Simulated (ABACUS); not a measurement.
## La2O3: 7 runs along one coordinate

System: La2O3 (P-3m1, 5 atoms in the cell).
Method: Kohn-Sham DFT of a periodic cell, PBEsol, PseudoDojo NC SR 0.4.1 PBEsol standard, no spin polarisation (ABACUS 3.10.1).

The 7 runs differ only in the geometry, by an even scaling of the cell at fixed fractional positions. The structure derives from a Materials Project entry.

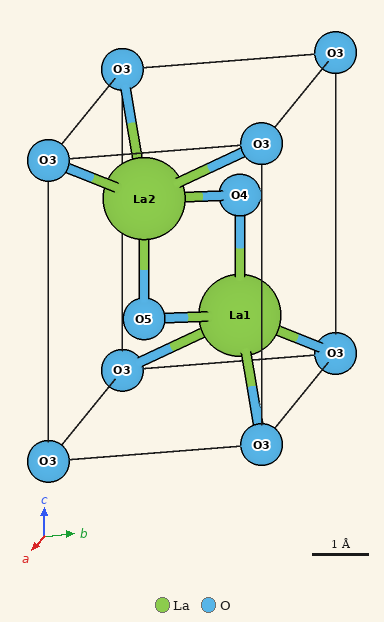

Figure 1. The structure of run 4 (ball-and-stick view of the cell of the calculation, seen at an oblique angle; atoms are numbered from 1 in the order of the input). An atom can appear more than once, as a periodic image.

**The input of run 4**
```
INPUT_PARAMETERS
suffix              La2O3
calculation         scf
basis_type          pw
pseudo_dir          ./
symmetry            1
dft_functional      pbesol
ecutwfc             111
pseudo_rcut         7
nspin               1
nbands              24
ks_solver           dav
smearing_method     fd
smearing_sigma      0.00367493
scf_thr             1e-08
scf_nmax            100
mixing_type         broyden
mixing_beta         0.7
cal_force           1
cal_stress          1
kpar                4
```

**File STRU of run 4**
```
ATOMIC_SPECIES
La 138.9055 La.upf
O 15.9990 O.upf

LATTICE_CONSTANT
1.8897261246

LATTICE_VECTORS
3.9307778780 0.0000000000 0.0000000000
-1.9653889390 3.4041534990 0.0000000000
0.0000000000 0.0000000000 6.1119535200

ATOMIC_POSITIONS
Direct

La
0.0
2
0.3333333333 0.6666666667 0.2462356800 1 1 1
0.6666666667 0.3333333333 0.7537643200 1 1 1

O
0.0
3
0.0000000000 0.0000000000 0.0000000000 1 1 1
0.3333333333 0.6666666667 0.6458906500 1 1 1
0.6666666667 0.3333333333 0.3541093500 1 1 1
```

**File KPT of run 4**
```
K_POINTS
0
Gamma
8 8 5 0 0 0
```

Command:
```bash
OMP_NUM_THREADS=1 mpirun -np 4 abacus > log
```

Lattice vectors (Å) and fractional positions of run 4:
```
   3.930778    0.000000    0.000000
  -1.965389    3.404153    0.000000
   0.000000    0.000000    6.111954
La  0.333333  0.666667  0.246236
La  0.666667  0.333333  0.753764
O   0.000000  0.000000  0.000000
O   0.333333  0.666667  0.645891
O   0.666667  0.333333  0.354109
```

Run 2 differs from it as follows:
```diff
-3.9307778780 0.0000000000 0.0000000000
--1.9653889390 3.4041534990 0.0000000000
-0.0000000000 0.0000000000 6.1119535200
+3.8776527457 0.0000000000 0.0000000000
+-1.9388263728 3.3581457848 0.0000000000
+0.0000000000 0.0000000000 6.0293494275
```

**Results, with one run withheld**

| run | volume per atom (Å³) | free energy per atom, from the lowest run given (meV) | pressure (GPa) | gap on the mesh (eV) |
| --- | --- | --- | --- | --- |
| 1 | 15.375 | 9.55 | 5.61 | 3.84 |
| 2 | 15.703 | ? | ? | ? |
| 3 | 16.030 | 0.00 | −0.71 | 3.83 |
| 4 | 16.357 | 4.23 | −3.40 | 3.81 |
| 5 | 16.684 | 13.66 | −5.80 | 3.79 |
| 6 | 17.011 | 27.73 | −7.96 | 3.77 |
| 7 | 17.338 | 45.98 | −9.89 | 3.74 |

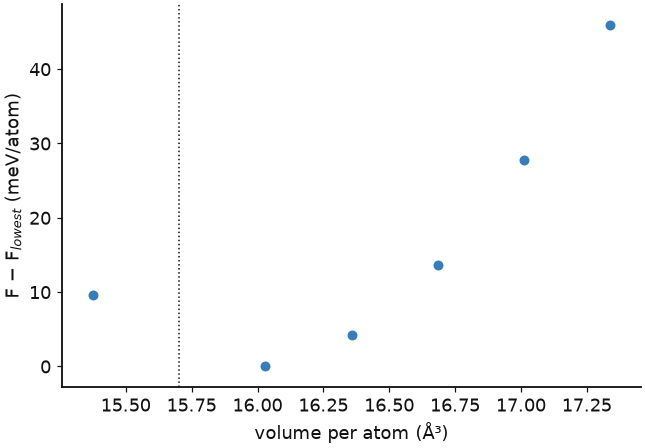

Figure 2. Free energy per atom of the runs given; the dotted line marks run 2.

What should run 2 give?

A cubic polynomial in V^(−2/3) (the Birch–Murnaghan form), fitted to the 6 runs given, misses them by at most 0.01 meV per atom. With x = V^(−2/3) − 0.15464 Å⁻², it reads F = 6.268 − 4042.3 x + 6.3121e+05 x² + 5.9987e+05 x³ (meV per atom). At run 2 it gives 1.54 meV per atom, and the run itself gives 1.55. The slope of the fit gives a pressure −dF/dV of 2.27 GPa there, and the run prints 2.28 GPa. The fit has its minimum at 15.949 Å³ per atom, where V d²F/dV² gives 142 GPa. Cell shape and fractional positions are held, so this is the stiffness under even scaling; the relaxed bulk modulus wasn't computed. The gap on the mesh lies between 3.74 eV (run 7) and 3.84 eV (run 2); run 2 has 3.84 eV. These are gaps of this functional on this mesh, which can miss the band edges; they aren't the measured gap.

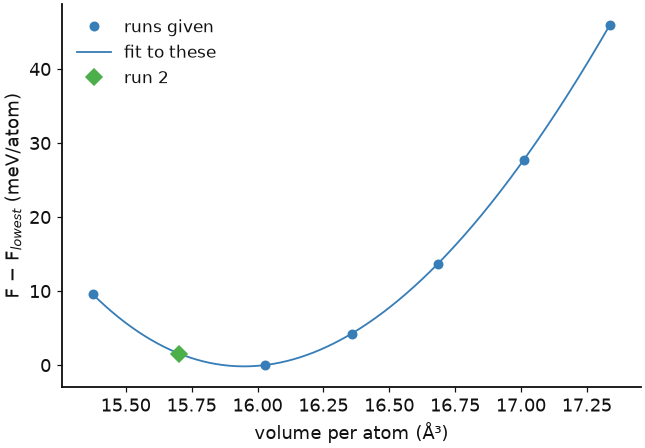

Figure 3. The fit and the withheld run.

**Some lines of the output (run 2)**
```
[...]
 E_Fermi        0.8805142724         11.9800112749
 E_Fermi        0.8457914649         11.5075832426
 E_Fermi        0.8474783319         11.5305342452
 E_Fermi        0.8415409350         11.4497518157
 E_Fermi        0.8377705412         11.3984529764
 E_Fermi        0.8374494069         11.3940837209
 E_Fermi        0.8367870989         11.3850725582
 E_Fermi        0.8368516322         11.3859505791
 E_KS(sigma->0) -240.1456782656      -3267.3495744876
 E_Fermi        0.8369191538         11.3868692575
 final etot is -3267.3495745 eV
 EFERMI = 11.386869257 eV
 TOTAL-PRESSURE: 22.778452 KBAR
 !FINAL_ETOT_IS -3267.3495744875781384 eV
```

Run times: 7 timed runs behind this (PBEsol equation of state; inputs of 5 atoms) took 2.3 to 3.5 min of wall time each (median 3.1 min), on 4 MPI ranks of Intel Xeon Platinum 8375C (Ice Lake). The hosts were shared, so the times are rough.
